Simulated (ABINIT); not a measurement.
# Geometry relaxation of HfB (part 2 of 2)

The same run, continued: HfB (Fm-3m, 2 atoms in the cell); Kohn-Sham DFT of a periodic cell, PBE, JTH PAW PBE v2.0, no spin polarisation (ABINIT 10.8.3); cutoff 517.02 eV, 10×10×10 k-mesh, fermi-dirac of 0.05 eV. The structure derives from an entry of the Crystallography Open Database.

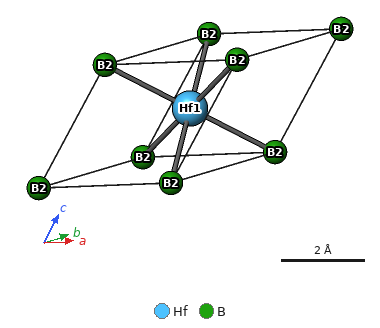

The geometry at step 2 of the log (ball-and-stick view of the cell of the calculation, seen at an oblique angle; atoms are numbered from 1 in the order of the input).

## Log, continued
```
--- !BeginCycle
iteration_state: {dtset: 1, itime: 3, icycle: 1, }
solver: {iscf: 17, nstep: 100, nline: 4, wfoptalg: 10, }
tolerances: {tolvrs: 1.00E-09, }
...

     iter   Etot(hartree)      deltaE(h)  residm     nres2
 ETOT  1  -52.927998168465    -5.293E+01 3.915E-03 8.658E-01
 ETOT  2  -52.926788095785     1.210E-03 5.005E-05 2.930E-02
 ETOT  3  -52.926760946982     2.715E-05 1.029E-04 4.267E-03
 ETOT  4  -52.926755586539     5.360E-06 1.346E-04 1.441E-04
 ETOT  5  -52.926755671725    -8.519E-08 1.075E-04 5.843E-06
 ETOT  6  -52.926755680512    -8.787E-09 1.331E-04 2.383E-07
 ETOT  7  -52.926755680450     6.266E-11 1.069E-04 2.739E-08
 ETOT  8  -52.926755680374     7.590E-11 1.253E-04 7.407E-10

 At SCF step    8       nres2   =  7.41E-10 < tolvrs=  1.00E-09 =>converged.

 Cartesian components of stress tensor (hartree/bohr^3)
  sigma(1 1)= -1.93944069E-04  sigma(3 2)=  0.00000000E+00
  sigma(2 2)= -1.93944069E-04  sigma(3 1)=  0.00000000E+00
  sigma(3 3)= -1.93944069E-04  sigma(2 1)=  0.00000000E+00

--- !ResultsGS
iteration_state: {dtset: 1, itime: 3, icycle: 1, }
comment   : Summary of ground state results
lattice_vectors:
- [  0.0000000,   4.5252407,   4.5252407, ]
- [  4.5252407,   0.0000000,   4.5252407, ]
- [  4.5252407,   4.5252407,   0.0000000, ]
lattice_lengths: [   6.39966,    6.39966,    6.39966, ]
lattice_angles: [ 60.000,  60.000,  60.000, ] # degrees, (23, 13, 12)
lattice_volume:   1.8533397E+02
convergence: {deltae:  7.590E-11, res2:  7.407E-10, residm:  1.253E-04, diffor: null, }
etotal    :  -5.29267557E+01
entropy   :   0.00000000E+00
fermie    :  -2.46474084E-02
cartesian_stress_tensor: # hartree/bohr^3
- [ -1.93944069E-04,   0.00000000E+00,   0.00000000E+00, ]
- [  0.00000000E+00,  -1.93944069E-04,   0.00000000E+00, ]
- [  0.00000000E+00,   0.00000000E+00,  -1.93944069E-04, ]
pressure_GPa:   5.7060E+00
xred      :
- [  5.0000E-01,   5.0000E-01,   5.0000E-01, Hf]
- [  0.0000E+00,   0.0000E+00,   0.0000E+00,  B]
cartesian_forces: # hartree/bohr
- [ -0.00000000E+00,  -0.00000000E+00,  -0.00000000E+00, ]
- [ -0.00000000E+00,  -0.00000000E+00,  -0.00000000E+00, ]
force_length_stats: {min:   0.00000000E+00, max:   0.00000000E+00, mean:   0.00000000E+00, }
...

 Integrated electronic density in atomic spheres:
 ------------------------------------------------
 Atom  Sphere_radius  Integrated_density
    1        2.41119          9.59437939
    2        1.70617          1.73192229

---OUTPUT-----------------------------------------------------------------------

 Cartesian coordinates (xcart) [bohr]
  4.52524065459986E+00  4.52524065459986E+00  4.52524065459986E+00
  0.00000000000000E+00  0.00000000000000E+00  0.00000000000000E+00
 Reduced coordinates (xred)
  5.00000000000000E-01  5.00000000000000E-01  5.00000000000000E-01
  0.00000000000000E+00  0.00000000000000E+00  0.00000000000000E+00
 Cartesian forces (fcart) [Ha/bohr]; max,rms= 0.00000E+00 0.00000E+00 (free atoms)
 -0.00000000000000E+00 -0.00000000000000E+00 -0.00000000000000E+00
 -0.00000000000000E+00 -0.00000000000000E+00 -0.00000000000000E+00
 Gradient of E wrt nuclear positions in reduced coordinates (gred)
  0.00000000000000E+00  0.00000000000000E+00  0.00000000000000E+00
  0.00000000000000E+00  0.00000000000000E+00  0.00000000000000E+00
 Scale of Primitive Cell (acell) [bohr]
  6.39965670673722E+00  6.39965670673723E+00  6.39965670673723E+00
 Real space primitive translations (rprimd) [bohr]
  0.00000000000000E+00  4.52524065459986E+00  4.52524065459986E+00
  4.52524065459986E+00  0.00000000000000E+00  4.52524065459986E+00
  4.52524065459986E+00  4.52524065459986E+00  0.00000000000000E+00
 Unitary Cell Volume (ucvol) [Bohr^3]=  1.85333973142458E+02
 Angles (23,13,12)= [degrees]
  6.00000000000000E+01  6.00000000000000E+01  6.00000000000000E+01
 Lengths [Bohr]
  6.39965670673722E+00  6.39965670673723E+00  6.39965670673723E+00
 Stress tensor in cartesian coordinates (strten) [Ha/bohr^3]
 -1.93944069208786E-04  0.00000000000000E+00  0.00000000000000E+00
  0.00000000000000E+00 -1.93944069208786E-04  0.00000000000000E+00
  0.00000000000000E+00  0.00000000000000E+00 -1.93944069208807E-04
 Total energy (etotal) [Ha]= -5.29267556803738E+01

 Difference of energy with previous step (new-old):
           Absolute (Ha)=-1.57040E-03
           Relative     =-2.96717E-05

--- Iteration: ( 4/60) Internal Cycle: (1/1)
--------------------------------------------------------------------------------

---SELF-CONSISTENT-FIELD CONVERGENCE--------------------------------------------

--- !BeginCycle
iteration_state: {dtset: 1, itime: 4, icycle: 1, }
solver: {iscf: 17, nstep: 100, nline: 4, wfoptalg: 10, }
tolerances: {tolvrs: 1.00E-09, }
...

     iter   Etot(hartree)      deltaE(h)  residm     nres2
 ETOT  1  -52.926894850988    -5.293E+01 2.002E-04 1.289E-02
 ETOT  2  -52.926876616612     1.823E-05 1.083E-04 4.373E-04
 ETOT  3  -52.926876167322     4.493E-07 6.361E-05 6.151E-05
 ETOT  4  -52.926876088571     7.875E-08 8.921E-05 2.770E-06
 ETOT  5  -52.926876089128    -5.570E-10 8.367E-05 8.896E-08
 ETOT  6  -52.926876089374    -2.462E-10 8.517E-05 4.385E-09
 ETOT  7  -52.926876089381    -6.395E-12 7.287E-05 6.125E-10

 At SCF step    7       nres2   =  6.13E-10 < tolvrs=  1.00E-09 =>converged.

 Cartesian components of stress tensor (hartree/bohr^3)
  sigma(1 1)= -1.70680543E-04  sigma(3 2)=  0.00000000E+00
  sigma(2 2)= -1.70680543E-04  sigma(3 1)=  0.00000000E+00
  sigma(3 3)= -1.70680543E-04  sigma(2 1)=  0.00000000E+00

--- !ResultsGS
iteration_state: {dtset: 1, itime: 4, icycle: 1, }
comment   : Summary of ground state results
lattice_vectors:
- [  0.0000000,   4.5306744,   4.5306744, ]
- [  4.5306744,   0.0000000,   4.5306744, ]
- [  4.5306744,   4.5306744,   0.0000000, ]
lattice_lengths: [   6.40734,    6.40734,    6.40734, ]
lattice_angles: [ 60.000,  60.000,  60.000, ] # degrees, (23, 13, 12)
lattice_volume:   1.8600240E+02
convergence: {deltae: -6.395E-12, res2:  6.125E-10, residm:  7.287E-05, diffor: null, }
etotal    :  -5.29268761E+01
entropy   :   0.00000000E+00
fermie    :  -2.47634622E-02
cartesian_stress_tensor: # hartree/bohr^3
- [ -1.70680543E-04,   0.00000000E+00,   0.00000000E+00, ]
- [  0.00000000E+00,  -1.70680543E-04,   0.00000000E+00, ]
- [  0.00000000E+00,   0.00000000E+00,  -1.70680543E-04, ]
pressure_GPa:   5.0216E+00
xred      :
- [  5.0000E-01,   5.0000E-01,   5.0000E-01, Hf]
- [  0.0000E+00,   0.0000E+00,   0.0000E+00,  B]
cartesian_forces: # hartree/bohr
- [ -0.00000000E+00,  -0.00000000E+00,  -0.00000000E+00, ]
- [ -0.00000000E+00,  -0.00000000E+00,  -0.00000000E+00, ]
force_length_stats: {min:   0.00000000E+00, max:   0.00000000E+00, mean:   0.00000000E+00, }
...

 Integrated electronic density in atomic spheres:
 ------------------------------------------------
 Atom  Sphere_radius  Integrated_density
    1        2.41119          9.57708897
    2        1.70617          1.73368625

---OUTPUT-----------------------------------------------------------------------

 Cartesian coordinates (xcart) [bohr]
  4.53067436657552E+00  4.53067436657552E+00  4.53067436657552E+00
  0.00000000000000E+00  0.00000000000000E+00  0.00000000000000E+00
 Reduced coordinates (xred)
  5.00000000000000E-01  5.00000000000000E-01  5.00000000000000E-01
  0.00000000000000E+00  0.00000000000000E+00  0.00000000000000E+00
 Cartesian forces (fcart) [Ha/bohr]; max,rms= 0.00000E+00 0.00000E+00 (free atoms)
 -0.00000000000000E+00 -0.00000000000000E+00 -0.00000000000000E+00
 -0.00000000000000E+00 -0.00000000000000E+00 -0.00000000000000E+00
 Gradient of E wrt nuclear positions in reduced coordinates (gred)
  0.00000000000000E+00  0.00000000000000E+00  0.00000000000000E+00
  0.00000000000000E+00  0.00000000000000E+00  0.00000000000000E+00
 Scale of Primitive Cell (acell) [bohr]
  6.40734113590724E+00  6.40734113590724E+00  6.40734113590724E+00
 Real space primitive translations (rprimd) [bohr]
  0.00000000000000E+00  4.53067436657552E+00  4.53067436657552E+00
  4.53067436657552E+00  0.00000000000000E+00  4.53067436657552E+00
  4.53067436657552E+00  4.53067436657552E+00  0.00000000000000E+00
 Unitary Cell Volume (ucvol) [Bohr^3]=  1.86002398015628E+02
 Angles (23,13,12)= [degrees]
  6.00000000000000E+01  6.00000000000000E+01  6.00000000000000E+01
 Lengths [Bohr]
  6.40734113590724E+00  6.40734113590724E+00  6.40734113590724E+00
 Stress tensor in cartesian coordinates (strten) [Ha/bohr^3]
 -1.70680542956880E-04  0.00000000000000E+00  0.00000000000000E+00
  0.00000000000000E+00 -1.70680542956887E-04  0.00000000000000E+00
  0.00000000000000E+00  0.00000000000000E+00 -1.70680542956908E-04
 Total energy (etotal) [Ha]= -5.29268760893807E+01

 Difference of energy with previous step (new-old):
           Absolute (Ha)=-1.20409E-04
           Relative     =-2.27501E-06

 At Broyd/MD step   4, gradients are converged :
  max grad (force/stress) = 7.3404E-05 < tolmxf= 2.0000E-04 ha/bohr (free atoms)

================================================================================

 ----iterations are completed or convergence reached----

 Mean square residual over all n,k,spin=   12.934E-08; max=  72.873E-06
 reduced coordinates (array xred) for    2 atoms
       0.500000000000      0.500000000000      0.500000000000
       0.000000000000      0.000000000000      0.000000000000
 rms dE/dt=  0.0000E+00; max dE/dt=  0.0000E+00; dE/dt below (all hartree)
    1       0.000000000000      0.000000000000      0.000000000000
    2       0.000000000000      0.000000000000      0.000000000000

 cartesian coordinates (angstrom) at end:
    1      2.39752962318764     2.39752962318764     2.39752962318764
    2      0.00000000000000     0.00000000000000     0.00000000000000

 cartesian forces (hartree/bohr) at end:
    1     -0.00000000000000    -0.00000000000000    -0.00000000000000
    2     -0.00000000000000    -0.00000000000000    -0.00000000000000
 frms,max,avg= 0.0000000E+00 0.0000000E+00   0.000E+00  0.000E+00  0.000E+00 h/b

 cartesian forces (eV/Angstrom) at end:
    1     -0.00000000000000    -0.00000000000000    -0.00000000000000
    2     -0.00000000000000    -0.00000000000000    -0.00000000000000
 frms,max,avg= 0.0000000E+00 0.0000000E+00   0.000E+00  0.000E+00  0.000E+00 e/A
 length scales=  6.407341135907  6.407341135907  6.407341135907 bohr
              =  3.390618909303  3.390618909303  3.390618909303 angstroms
 Fermi (or HOMO) energy (eV) =  -0.67385   Average Vxc (eV)= -11.87215
 Eigenvalues (   eV  ) for nkpt=  47  k points:
 kpt#   1, nband= 12, wtk=  0.00100, kpt=  0.0000  0.0000  0.0000 (reduced coord)
 -61.01018  -29.51649  -29.51649  -29.51649   -9.85757    1.43281    1.43281    1.43281
   2.99258    2.99258    2.99258    3.16682
 prteigrs : prtvol=0 or 1, do not print more k-points.

--- !EnergyTerms
iteration_state     : {dtset: 1, itime: 4, icycle: 1, }
comment             : Components of total free energy in Hartree
kinetic             :  7.01777329883548E+00
hartree             :  6.31603430276087E+00
xc                  : -1.01724599765071E+01
Ewald energy        : -4.30368970457452E+01
psp_core            :  7.82440245100371E+00
local_psp           : -1.15872952275938E+00
PAW spherical_terms : -1.97164524926549E+01
internal            : -5.29263289850664E+01
'-kT*entropy'       : -5.43725227452236E-04
total_energy        : -5.29268727102939E+01
total_energy_eV     : -1.44021357611168E+03
...

--- !EnergyTermsDC
iteration_state     : {dtset: 1, itime: 4, icycle: 1, }
comment             : '"Double-counting" decomposition of free energy'
band_energy         : -1.19161432979779E+01
Ewald energy        : -4.30368970457452E+01
psp_core            :  7.82440245100371E+00
xc_dc               : -1.11357286661842E+01
PAW spherical_terms :  5.33803419475036E+00
internal            : -5.29263323641532E+01
'-kT*entropy'       : -5.43725227452236E-04
total_energy_dc     : -5.29268760893807E+01
total_energy_dc_eV  : -1.44021366806131E+03
...

--- !EnergyTermsWithPAWCore
iteration_state     : {dtset: 1, itime: 4, icycle: 1, }
comment             : 'Components of total free energy, including PAW core contributions'
Total energy        : -1.51033652813332E+04
Total energy DC     : -1.51033652847123E+04
Total energy (eV)   : -4.10983506284497E+05
Total energy DC (eV): -4.10983506376447E+05
...

 Cartesian components of stress tensor (hartree/bohr^3)
  sigma(1 1)= -1.70680543E-04  sigma(3 2)=  0.00000000E+00
  sigma(2 2)= -1.70680543E-04  sigma(3 1)=  0.00000000E+00
  sigma(3 3)= -1.70680543E-04  sigma(2 1)=  0.00000000E+00

-Cartesian components of stress tensor (GPa)         [Pressure=  5.0216E+00 GPa]
- sigma(1 1)= -5.02159494E+00  sigma(3 2)=  0.00000000E+00
- sigma(2 2)= -5.02159494E+00  sigma(3 1)=  0.00000000E+00
- sigma(3 3)= -5.02159494E+00  sigma(2 1)=  0.00000000E+00

== END DATASET(S) ==============================================================
================================================================================

 -outvars: echo values of variables after computation  --------
            acell      6.4073411359E+00  6.4073411359E+00  6.4073411359E+00 Bohr
           etotal     -5.2926876089E+01
            fcart     -0.0000000000E+00 -0.0000000000E+00 -0.0000000000E+00
                      -0.0000000000E+00 -0.0000000000E+00 -0.0000000000E+00
            rprim      0.0000000000E+00  7.0710678119E-01  7.0710678119E-01
                       7.0710678119E-01  0.0000000000E+00  7.0710678119E-01
                       7.0710678119E-01  7.0710678119E-01  0.0000000000E+00
           strten     -1.7068054296E-04 -1.7068054296E-04 -1.7068054296E-04
                       0.0000000000E+00  0.0000000000E+00  0.0000000000E+00
           xangst      2.3975296232E+00  2.3975296232E+00  2.3975296232E+00
                       0.0000000000E+00  0.0000000000E+00  0.0000000000E+00
             xred      5.0000000000E-01  5.0000000000E-01  5.0000000000E-01
                       0.0000000000E+00  0.0000000000E+00  0.0000000000E+00
 Calculation completed.
```

## Trajectory as extended XYZ (Å, eV, eV/Å), 4 frames, from step=0 to step=3
```
2
Lattice="0.0000 2.3100 2.3100 2.3100 0.0000 2.3100 2.3100 2.3100 0.0000" Properties=species:S:1:pos:R:3:forces:R:3 step=0 energy=-1439.90748
Hf    2.3100    2.3100    2.3100    0.0000   0.0000   0.0000
B     0.0000    0.0000    0.0000    0.0000   0.0000   0.0000
2
Lattice="0.0000 2.3712 2.3712 2.3712 0.0000 2.3712 2.3712 2.3712 0.0000" Properties=species:S:1:pos:R:3:forces:R:3 step=1 energy=-1440.16766
Hf    2.3712    2.3712    2.3712    0.0000   0.0000   0.0000
B     0.0000    0.0000    0.0000    0.0000   0.0000   0.0000
2
Lattice="0.0000 2.3947 2.3947 2.3947 0.0000 2.3947 2.3947 2.3947 0.0000" Properties=species:S:1:pos:R:3:forces:R:3 step=2 energy=-1440.21039
Hf    2.3947    2.3947    2.3947    0.0000   0.0000   0.0000
B     0.0000    0.0000    0.0000    0.0000   0.0000   0.0000
2
Lattice="0.0000 2.3975 2.3975 2.3975 0.0000 2.3975 2.3975 2.3975 0.0000" Properties=species:S:1:pos:R:3:forces:R:3 step=3 energy=-1440.21367
Hf    2.3975    2.3975    2.3975    0.0000   0.0000   0.0000
B     0.0000    0.0000    0.0000    0.0000   0.0000   0.0000
```

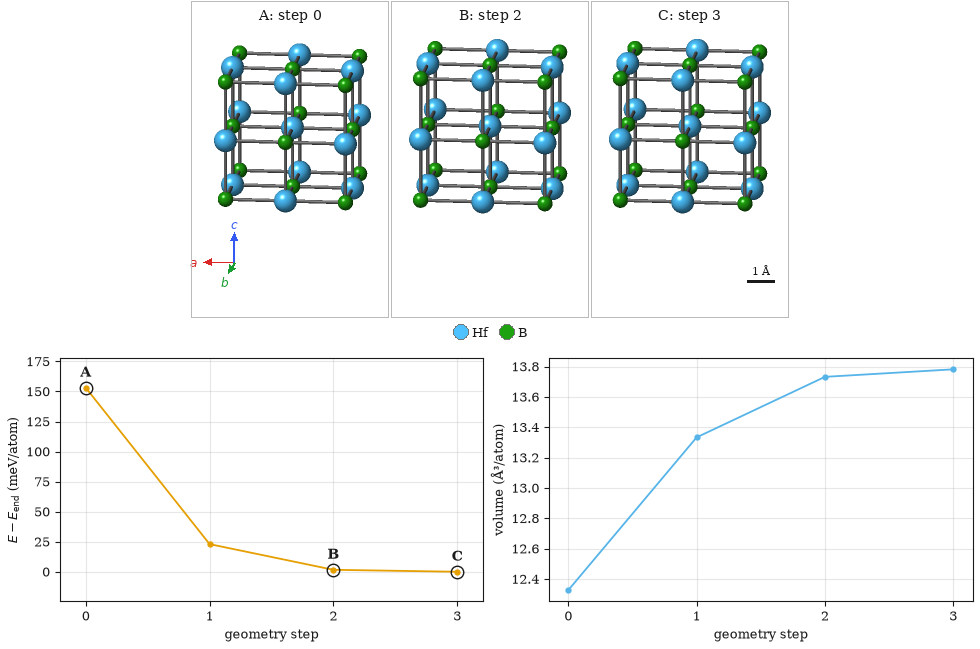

Frames of the relaxation (ball-and-stick view of the cell 4 times as large as that of the calculation, set on its symmetry axes, seen at an oblique angle) above the curves, on which the letters mark them (steps are counted from 0).

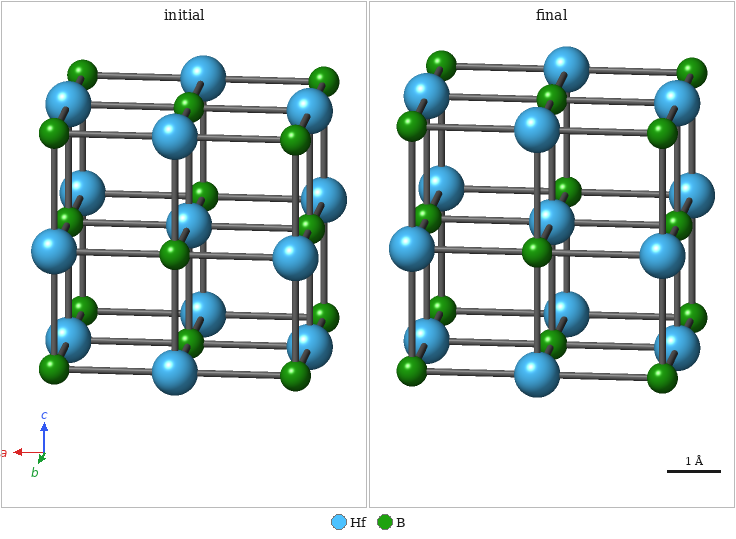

Before (left) and after (right) the relaxation, at one scale (ball-and-stick view of the cell 4 times as large as that of the calculation, set on its symmetry axes, seen at an oblique angle). The atoms keep their places relative to the cell (all moves are under 0.005 Å). Cell: a = b = c 4.620 → 4.795 Å (+3.8 %). Volume +11.8 %. Among the contacts that change: Hf1–B2 2.310 → 2.398 Å. The space group stays Fm-3m (No. 225). Over 3 geometry steps the energy falls by 153 meV per atom. All forces vanish by symmetry, so only the cell relaxes. (Atoms are counted from 1 in the order of the input.)

This output came from the following input.

## Input file
```
# Pseudopotentials
pp_dirpath "./"
pseudos "Hf.GGA_PBE-JTH.xml, B.GGA_PBE-JTH.xml"

# Structure
acell 3*1.0
rprim
     0.0000000000     4.3652673479     4.3652673479
     4.3652673479     0.0000000000     4.3652673479
     4.3652673479     4.3652673479     0.0000000000
ntypat 2
znucl 72 5
natom 2
typat 1 2
xred
     0.5000000000     0.5000000000     0.5000000000
     0.0000000000     0.0000000000     0.0000000000
chkprim 0
chksymtnons 0
tolsym 1.0e-6

# Plane-wave basis
ecut 19.0
pawecutdg 38.0
pawxcdev 0
pawovlp -1

# k points
kptopt 1
ngkpt 10 10 10
nshiftk 1
shiftk 0.0 0.0 0.0

# Exchange and correlation
ixc 11

# Bands and occupations
nband 12
occopt 3
tsmear 0.05 eV

# SCF cycle
nstep 100
tolvrs 1.0e-9

# Output
iomode 3
prtwf 0
prtden 0
prteig 0
prtebands 0
enunit 1

# Relaxation
ionmov 2
ntime 60
tolmxf 0.0002
optcell 2
dilatmx 1.08
ecutsm 0.5
strtarget 3*-1.699465e-04 3*0.0
```

Launched with:
```bash
abinit run.abi > log 2>&1
```

## Key numbers

| quantity | value |
| --- | --- |
| outcome | converged |
| space group (tolerance 0.01 Å) | Fm-3m (225) |
| electrons treated | 15 |
| free energy | −1440.2137 eV |
| Fermi energy | −0.674 eV |
| gap on the k-point mesh | none (metallic) |
| pressure | 5.02 GPa |
| final volume | 27.56 Å³ |
| largest force (length of the vector) at the end | under 0.001 eV/Å |
| final cell | a = 3.391 Å, b = 3.391 Å, c = 3.391 Å, α = 60.00°, β = 60.00°, γ = 60.00° |
| hardware | 1 thread of Arm Neoverse V1, 24 GiB of memory available, shared host |
| wall time | 60 s |
| peak memory | 0.12 GiB |

Spin–orbit coupling is left out, which matters for Hf. The cell is under a pressure of 5.0 GPa at this level, so it is not at its volume of zero pressure.
